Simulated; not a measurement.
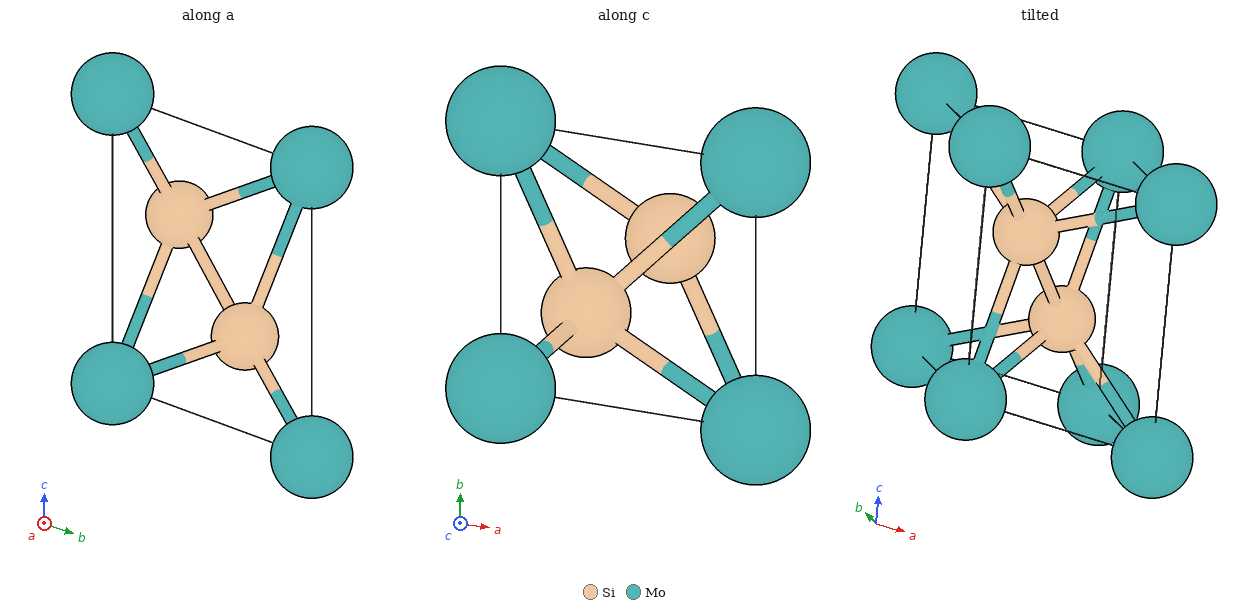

The figure gives a ball-and-stick picture of the atoms, viewed along the a axis, along the c axis and slightly off an axis. The conventional unit cell is outlined; an atom on or near a face, edge or corner is repeated at each equivalent position.

Unit-cell dimensions: a = 3.04 Å, b = 3.15 Å, c = 4.52 Å, α = 108.27°, β = 108.41°, γ = 92.67°.

> What ratio of elements does the structure have?

Si$_{2}$Mo. The cell holds 2 Si, 1 Mo, counting shared atoms by their share.

> Determine the space group.

P-1 (No. 2), with Si on 2i and Mo on 1a.

It derives from a structure as deposited in the Crystallography Open Database. The cell was then strained or its atoms displaced on purpose. The atoms were relaxed in a fixed cell with DFT PBE, scalar-relativistic, plane waves, PAW.

At this level of theory the cell isn't at rest (compressed, at 13 GPa), so its distances can differ from those at equilibrium, the more so the softer the solid.

Cost: the PBE relaxation behind this (3 atoms in its input) took 5.2 min of wall time on one thread of Intel Xeon Platinum 8488C (Sapphire Rapids), with a peak memory of 1.2 GiB. The host was shared, and the program was a development build.
